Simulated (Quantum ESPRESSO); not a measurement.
# Geometry relaxation, with input and output: Pb (part 2 of 2)

The same run, continued: Pb (2 atoms in the cell); Kohn-Sham DFT of a periodic cell, PBEsol, GBRV 1.5 PBEsol, no spin polarisation (Quantum ESPRESSO 7.5); cutoff 612.26 eV, 9×9×5 k-mesh, fermi-dirac of 0.05 eV. The structure derives from an entry of the Crystallography Open Database.

Geometry of the input (Å; fractional positions):
```
3.4800  0.0000  0.0000
-1.7400  3.0138  0.0000
0.0000  0.0000  5.5900
Pb 0.6667  0.3333  0.7500
Pb 0.3333  0.6667  0.2500
```

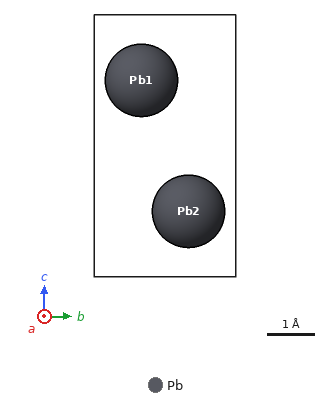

Fig. 1: The input geometry (spheres-only view of the cell of the calculation, along the a axis; atoms are numbered from 1 in the order of the input). An atom can appear more than once, as a periodic image.

### What the program printed, continued
```
    -5.4360  -5.4212  -5.3911  -5.3898  -5.3816  -5.3733  -5.2217  -5.2191
    -5.1753  -5.1617   0.6581   1.6649  11.2696  14.2067  15.8487  16.7437
    17.1319  17.9817  19.4094  19.4121  19.9753

          k = 0.0000 0.2566 0.0000 (  2000 PWs)   bands (ev):

    -5.4917  -5.3952  -5.3714  -5.3559  -5.3431  -5.2864  -5.2725  -5.2636
    -5.1886  -5.1035   0.4858   4.2068   8.2893  12.0805  15.1254  15.1382
    17.8618  18.7878  19.0213  19.4108  19.4217

          k = 0.0000 0.2566 0.1245 (  2006 PWs)   bands (ev):

    -5.4854  -5.4042  -5.4006  -5.3518  -5.3300  -5.2760  -5.2638  -5.2577
    -5.1813  -5.1188   0.6902   3.4770   9.3331  12.3786  14.3939  15.3547
    17.5661  18.1698  19.0024  19.4096  19.4253

          k = 0.0000 0.2566 0.2490 (  2009 PWs)   bands (ev):

    -5.4705  -5.4421  -5.3901  -5.3566  -5.3335  -5.3034  -5.2148  -5.2119
    -5.1828  -5.1601   1.2987   2.2782  11.2912  12.9794  13.4445  15.5095
    16.0180  17.0300  18.9612  19.3989  19.4279

          k = 0.0000 0.3849 0.0000 (  2004 PWs)   bands (ev):

    -5.5414  -5.4249  -5.4100  -5.3851  -5.2924  -5.2352  -5.1982  -5.1868
    -5.1742  -5.0959   1.5426   4.7623   9.4417   9.6328  12.5772  14.1545
    15.6757  17.9604  18.1763  19.4082  20.4380

          k = 0.0000 0.3849 0.1245 (  2018 PWs)   bands (ev):

    -5.5300  -5.4459  -5.4190  -5.3628  -5.3056  -5.2418  -5.1975  -5.1822
    -5.1469  -5.1128   1.7413   4.2411   9.0958  11.0951  11.7808  14.3976
    16.3551  17.3340  18.3707  19.3655  19.4202

          k = 0.0000 0.3849 0.2490 (  2027 PWs)   bands (ev):

    -5.5033  -5.4641  -5.4310  -5.3791  -5.3046  -5.2367  -5.1740  -5.1713
    -5.1454  -5.1350   2.3242   3.2287   9.5469  10.5252  13.3909  15.0978
    15.7932  16.1571  18.3741  19.1144  19.4239

          k = 0.0000 0.5132 0.0000 (  2016 PWs)   bands (ev):

    -5.5722  -5.4629  -5.4244  -5.4030  -5.2612  -5.2586  -5.1404  -5.1316
    -5.1139  -5.0922   2.8285   4.6613   8.6548  10.5659  10.7556  13.6319
    13.7842  17.4498  17.8010  19.4066  19.4206

          k = 0.0000 0.5132 0.1245 (  2016 PWs)   bands (ev):

    -5.5569  -5.4830  -5.4296  -5.3758  -5.3242  -5.2157  -5.1495  -5.1202
    -5.1062  -5.1007   3.0043   4.5705   8.0220   9.7438  12.0500  13.8805
    14.8143  16.8381  17.9756  19.1346  19.4421

          k = 0.0000 0.5132 0.2490 (  2030 PWs)   bands (ev):

    -5.5185  -5.4826  -5.4612  -5.4157  -5.3037  -5.2136  -5.1388  -5.1222
    -5.1158  -5.0921   3.4961   4.1409   7.8302   8.5469  14.2447  14.5938
    15.6649  15.8303  18.2563  18.6426  19.4264

          k = 0.1111 0.1925 0.0000 (  2013 PWs)   bands (ev):

    -5.4396  -5.4372  -5.3572  -5.3489  -5.3450  -5.3263  -5.2870  -5.2847
    -5.1726  -5.1078   0.2699   4.0627   8.0459  13.2808  14.1930  16.9980
    18.0769  18.5101  19.4156  19.4159  20.5046

          k = 0.1111 0.1925 0.1245 (  2005 PWs)   bands (ev):

    -5.4441  -5.4293  -5.3894  -5.3564  -5.3397  -5.3141  -5.2777  -5.2579
    -5.1710  -5.1235   0.4747   3.3008   9.1729  13.5233  14.2878  16.0297
    17.4396  18.1201  19.4126  19.4139  20.3604

          k = 0.1111 0.1925 0.2490 (  2010 PWs)   bands (ev):

    -5.4443  -5.4338  -5.3931  -5.3719  -5.3371  -5.3308  -5.2356  -5.2129
    -5.1746  -5.1642   1.0864   2.0759  11.4174  13.6413  14.2557  15.1484
    16.2792  16.4199  19.4137  19.4138  20.4463

          k = 0.1111 0.3208 0.0000 (  2022 PWs)   bands (ev):

    -5.4868  -5.4101  -5.4065  -5.3714  -5.3241  -5.2595  -5.2228  -5.2177
    -5.1858  -5.1027   1.1258   4.5916   8.9994  10.8452  12.5720  14.7762
    16.7050  16.9490  19.4122  19.4142  19.6892

          k = 0.1111 0.3208 0.1245 (  2021 PWs)   bands (ev):

    -5.4815  -5.4233  -5.4057  -5.3654  -5.3227  -5.2613  -5.2448  -5.2058
    -5.1539  -5.1226   1.3276   3.9693   9.6118  11.4252  12.4994  14.1067
    16.1176  17.4691  19.4059  19.4130  19.9503

          k = 0.1111 0.3208 0.2490 (  2015 PWs)   bands (ev):

    -5.4703  -5.4452  -5.4029  -5.3615  -5.3107  -5.2754  -5.2445  -5.1925
    -5.1495  -5.1334   1.9235   2.8647  10.6039  11.6559  13.1852  14.1626
    14.9905  16.2007  19.4084  19.4134  20.1674

          k = 0.1111 0.4491 0.0000 (  2021 PWs)   bands (ev):

    -5.5262  -5.4610  -5.3972  -5.3856  -5.2819  -5.2555  -5.1921  -5.1641
    -5.1201  -5.0993   2.3318   4.9105   9.0645  10.2878  11.2546  12.9827
    14.6726  16.2295  18.9538  19.3781  19.4135

          k = 0.1111 0.4491 0.1245 (  2020 PWs)   bands (ev):

    -5.5151  -5.4635  -5.4020  -5.3823  -5.3163  -5.2395  -5.1746  -5.1646
    -5.1231  -5.1032   2.5209   4.6134   8.5684  10.6183  11.5796  13.0080
    15.2473  15.9664  19.3926  19.4100  19.5687

          k = 0.1111 0.4491 0.2490 (  2024 PWs)   bands (ev):

    -5.4903  -5.4616  -5.4297  -5.3899  -5.3142  -5.2294  -5.1922  -5.1638
    -5.1215  -5.0939   3.0645   3.8589   8.6868   9.5105  12.9335  13.9374
    14.6437  16.5078  19.3682  19.4098  19.6369

          k = 0.1111 0.5774 0.0000 (  2027 PWs)   bands (ev):

    -5.5412  -5.4816  -5.3990  -5.3898  -5.2705  -5.2570  -5.1745  -5.1191
    -5.1107  -5.0982   3.3137   4.4957   8.7772  10.3536  11.2656  12.4418
    13.4221  15.9749  18.7245  19.2768  19.4131

          k = 0.1111 0.5774 0.1245 (  2020 PWs)   bands (ev):

    -5.5269  -5.4842  -5.4008  -5.3860  -5.3303  -5.2130  -5.1628  -5.1259
    -5.1202  -5.0936   3.4707   4.5084   8.1670   9.5120  11.9021  13.2242
    14.3907  15.3439  19.3717  19.3964  19.4465

          k = 0.1111 0.5774 0.2490 (  2020 PWs)   bands (ev):

    -5.4911  -5.4795  -5.4313  -5.4141  -5.3188  -5.2227  -5.1472  -5.1381
    -5.1162  -5.0878   3.8892   4.3456   7.7798   8.3491  12.7356  13.7841
    15.2160  16.2887  19.3253  19.4039  19.5420

          k = 0.2222 0.3849 0.0000 (  2015 PWs)   bands (ev):

    -5.4625  -5.4333  -5.4270  -5.3734  -5.2819  -5.2520  -5.2342  -5.2047
    -5.1180  -5.1064   2.1451   4.9761  10.1132  10.1319  10.3625  13.5352
    14.7489  15.3291  18.0273  19.4152  19.4159

          k = 0.2222 0.3849 0.1245 (  2027 PWs)   bands (ev):

    -5.4618  -5.4268  -5.4010  -5.3991  -5.3046  -5.2560  -5.2330  -5.1740
    -5.1360  -5.1027   2.3377   4.5876   9.3582  10.4403  11.8160  12.5611
    14.0712  16.5383  19.0507  19.4125  19.4163

          k = 0.2222 0.3849 0.2490 (  2028 PWs)   bands (ev):

    -5.4599  -5.4471  -5.3890  -5.3491  -5.3257  -5.2548  -5.2512  -5.2120
    -5.1164  -5.0920   2.8953   3.7298   9.5455  10.2057  12.0507  12.6723
    14.4404  16.6667  19.4087  19.4139  20.9209

          k = 0.2222 0.5132 0.0000 (  2030 PWs)   bands (ev):

    -5.4977  -5.4482  -5.3625  -5.3623  -5.2847  -5.2620  -5.2287  -5.1683
    -5.1095  -5.1093   3.3531   4.7812   9.0095  10.4366  11.4454  11.7639
    13.7741  13.8649  17.2488  19.4150  19.4156

          k = 0.2222 0.5132 0.1245 (  2029 PWs)   bands (ev):

    -5.4752  -5.4423  -5.4011  -5.3524  -5.3179  -5.2397  -5.2062  -5.1579
    -5.1449  -5.0982   3.5146   4.7325   8.7487   9.8062  10.8925  12.7819
    13.3219  15.1674  18.2632  19.4138  19.4153

          k = 0.2222 0.5132 0.2490 (  2016 PWs)   bands (ev):

    -5.4590  -5.4482  -5.3728  -5.3604  -5.3345  -5.2426  -5.2155  -5.1999
    -5.1161  -5.0910   3.9476   4.4542   8.5157   9.0371  10.9086  11.7978
    15.4310  16.7181  19.4042  19.4129  19.9926

          k = 0.3333 0.5774 0.0000 (  2025 PWs)   bands (ev):

    -5.5121  -5.3577  -5.3577  -5.3242  -5.3242  -5.3003  -5.2313  -5.1464
    -5.1464  -5.1142   4.2767   4.2767   8.6750  11.1431  11.1431  12.4175
    12.7110  12.7110  16.5422  19.4159  19.4159

          k = 0.3333 0.5774 0.1245 (  2025 PWs)   bands (ev):

    -5.4765  -5.4026  -5.4026  -5.2941  -5.2923  -5.2923  -5.2377  -5.1541
    -5.1327  -5.1327   4.3689   4.3689   8.9057  10.0498  10.0498  11.7485
    14.2527  14.2527  17.5110  19.4153  19.4153

          k = 0.3333 0.5774 0.2490 (  2013 PWs)   bands (ev):

    -5.4417  -5.4417  -5.3814  -5.2823  -5.2740  -5.2740  -5.2541  -5.2518
    -5.1110  -5.1110   4.5376   4.5376   9.1008   9.1008   9.5699  10.5826
    16.3663  16.3663  19.4108  19.4108  19.5871

     the Fermi energy is    11.5796 ev

!    total energy              =    -327.77500194 Ry
     estimated scf accuracy    <          1.3E-10 Ry
     smearing contrib. (-TS)   =      -0.00078113 Ry
     internal energy E=F+TS    =    -327.77422081 Ry

     The total energy is F=E-TS. E is the sum of the following terms:
     one-electron contribution =     -58.54339494 Ry
     hartree contribution      =      51.21123721 Ry
     xc contribution           =    -126.14488038 Ry
     ewald contribution        =    -194.29718270 Ry

     convergence has been achieved in   7 iterations

     negative rho (up, down):  3.257E-02 0.000E+00

     Forces acting on atoms (cartesian axes, Ry/au):

     atom    1 type  1   force =     0.00000000    0.00000000    0.00000000
     atom    2 type  1   force =     0.00000000    0.00000000    0.00000000

     Total force =     0.000000     Total SCF correction =     0.000000

     Computing stress (Cartesian axis) and pressure

     negative rho (up, down):  3.257E-02 0.000E+00
          total   stress  (Ry/bohr**3)                   (kbar)     P=        8.31
  -0.00002880   0.00000000  -0.00000000           -4.24        0.00       -0.00
   0.00000000  -0.00002880   0.00000000            0.00       -4.24        0.00
  -0.00000000   0.00000000   0.00022701           -0.00        0.00       33.40

     BFGS Geometry Optimization
     Energy error            =      0.0E+00 Ry
     Gradient error          =      0.0E+00 Ry/Bohr

     bfgs converged in   1 scf cycles and   0 bfgs steps
     (criteria: energy <  1.0E-05 Ry, force <  4.0E-04 Ry/Bohr)

     End of BFGS Geometry Optimization

     Final energy             =    -327.7750019351 Ry
Begin final coordinates

ATOMIC_POSITIONS (crystal)
Pb               0.6666666667        0.3333333333        0.7500000000
Pb               0.3333333333        0.6666666667        0.2500000000
End final coordinates

=------------------------------------------------------------------------------=
   JOB DONE.
=------------------------------------------------------------------------------=
```

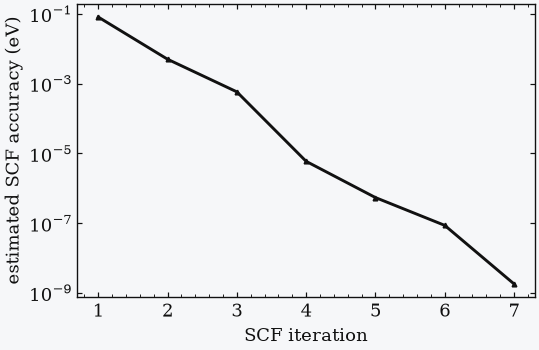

Fig. 2: Convergence of the self-consistent field: estimated SCF accuracy against the iteration. The field takes 7 iterations in all.

Timing: the PBEsol relaxation behind this (2 atoms in its input) took 13 s of wall time on 2 MPI ranks of Intel Xeon at 2.7 GHz. Command: `OMP_NUM_THREADS=1 mpirun -n 2 pw.x -nk 2 -in pw.in > pw.out`. The host was shared, so the time is rough.
